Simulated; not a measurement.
```
Mo Se
1.0
    -1.61161   -2.84052    0.00000
    -3.30831    0.04913    0.00000
    -1.63997   -0.93046   -6.53316
Mo Se
1 2
Cartesian
  -4.9270 -2.7916 -6.5306
  -3.2770 -1.8608 -4.8754
  -1.6359 -0.9304 -1.6537
```

Space group P1; a cell that goes back to a database of computed crystals (as listed there, or changed since), not necessarily the ambient phase; started from the database structure prototype, which need not be the ambient phase; changed on purpose from its base cell (shear xy strain -3.0%); computed without spin polarisation.

These are results of an electronic-structure code, DFT, r2SCAN, plane waves, PAW, not measurements.

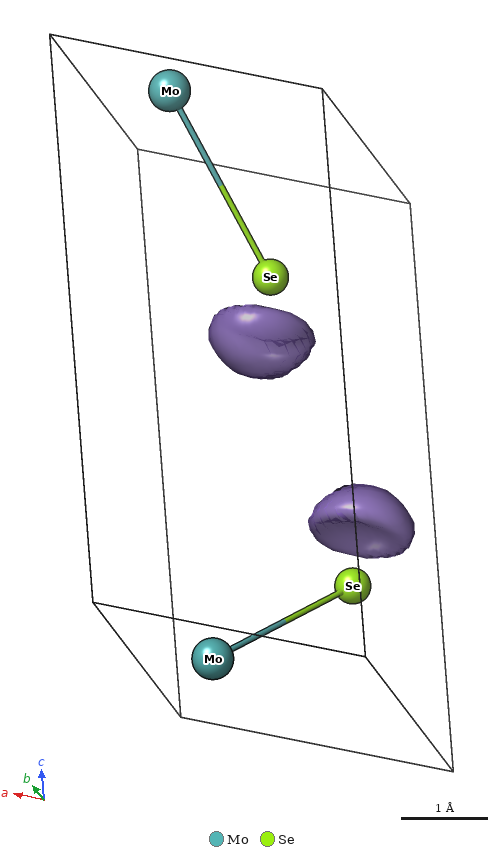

MoSe₂. Isosurface of the ELF at 0.85 (purple), seen at an oblique angle. Only the valence region is drawn (cores and ρ < 0.01 e/Å³ removed). Sticks mark near contacts.

Core electrons are frozen (PAW), and the valence fields are smoothed inside the atomic spheres.

Question: Identify the bonds, lone pairs and shells in this picture.

Answer: The ELF exceeds this value in two lobes on Se, pointing away from the bonds (lone pairs), counted in one cell of 3 atoms. Any copies at cell faces, edges or corners count once. Along the contacts the grid gives the following. Mo–Se (2.52 Å): the ELF is about 0.50 at the midpoint.

Question: Does the calculation give a band gap?

Answer: It is gapped, with a Kohn–Sham gap of 1.0 eV at the computed k-points (the band edges may lie off the mesh, which would make the gap smaller).

Timing: the r2SCAN single point behind this (3 atoms in its input) took 69 s of wall time on 4 threads of Intel Xeon at 2.5 GHz (Skylake/Cascade Lake), with a peak memory of 1.1 GiB. The command was `dft run input.yaml --threads 4 --pin off --max-ram 4608MiB --backend cpu --events-out ev --progress --plain --runs-dir out`. The host was shared with other jobs. The program was a development build.
